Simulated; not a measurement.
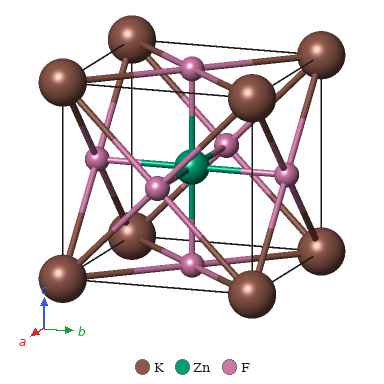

System: KZnF₃, space group Pm-3m (No. 221). The picture shows the cell.

Structure:
```yaml
crystal:
  lattice:
    - [4.05000, 0.00000, 0.00000]
    - [0.00000, 4.05000, 0.00000]
    - [0.00000, 0.00000, 4.05000]
  atoms:
    - { symbol: K, position: [0.00000, 0.00000, 0.00000] }
    - { symbol: Zn, position: [0.50000, 0.50000, 0.50000] }
    - { symbol: F, position: [0.50000, 0.50000, 0.00000] }
    - { symbol: F, position: [0.00000, 0.50000, 0.50000] }
    - { symbol: F, position: [0.50000, 0.00000, 0.50000] }
```

Method: homogeneous strain of a crystal along one Voigt pattern with engineering shear, fractional coordinates fixed, by plane-wave density functional theory with PAW datasets, free energies less that of the undisturbed cell; scalar-relativistic. Level: r2SCAN, no spin polarisation.

- wave cutoff: 500 eV
- k mesh: 6×6×6
- occupations: Gaussian
- smearing width: 0.05 eV
- k shift: (0, 0, 0) (mesh steps)
- start: as given
- strain pattern: (0, 0, 0, 0, 0, 1) (xx yy zz yz xz xy with engineering shear)

The points at strain −0.015, −0.005, 0.01 and 0.02 follow from computed ones by symmetry.

Predict the energy change and tensile stress summed over the strain pattern against strain. The strain takes the values −0.0200, −0.0150, −0.0100, −0.0050, 0.0000, 0.0025, 0.0050, 0.0075, 0.0100, 0.0125, 0.0150, 0.0175, 0.0200.

The energy change is 0.61 meV/atom at strain −0.0200 and 0.61 meV/atom at 0.0200; the lowest computed point is at strain 0.0000 (0.00 meV/atom), and no other minimum shows. The tensile stress summed over the strain pattern rises from −0.736 GPa at strain −0.0200 to 0.736 GPa at 0.0200, and changes sign near 0.0000. The slope of stress against strain at the start, which at zero pressure is the clamped-ion constant C66, is 36.8 GPa.

| strain | energy change (meV/atom) | tensile stress summed over the strain pattern (GPa) |
| --- | --- | --- |
| −0.0200 | 0.61 | −0.736 |
| −0.0150 | 0.34 | −0.552 |
| −0.0100 | 0.15 | −0.368 |
| −0.0050 | 0.04 | −0.184 |
| 0.0000 | 0.00 | 0.000 |
| 0.0025 | 0.01 | 0.092 |
| 0.0050 | 0.04 | 0.184 |
| 0.0075 | 0.08 | 0.276 |
| 0.0100 | 0.15 | 0.368 |
| 0.0125 | 0.23 | 0.460 |
| 0.0150 | 0.34 | 0.552 |
| 0.0175 | 0.46 | 0.644 |
| 0.0200 | 0.61 | 0.736 |

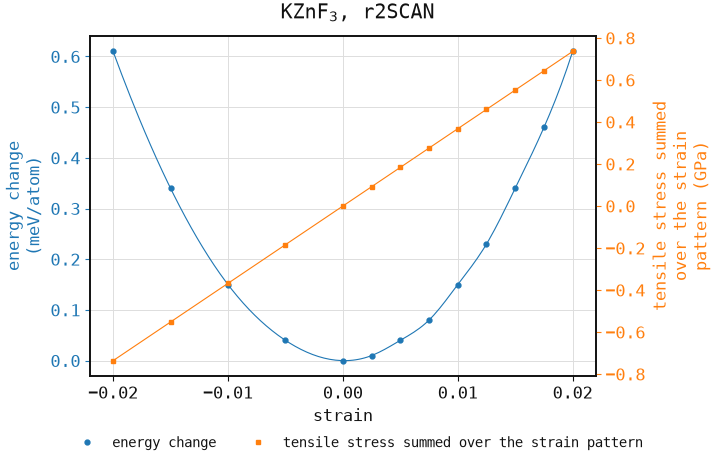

Note: reference crystal is not relaxed.

Time and hardware: 9 of the runs behind this (r2SCAN single point; inputs of 5 atoms) needed 6.1 to 20 s of wall time each (median 16 s), on one thread of Arm Neoverse V1. Launch command: `dft run input.yaml --threads 1 --pin off --max-ram 2560MiB --backend cpu --events-out ev --progress --plain --runs-dir out`. The hosts were shared, so the times are rough. The program was a development build.
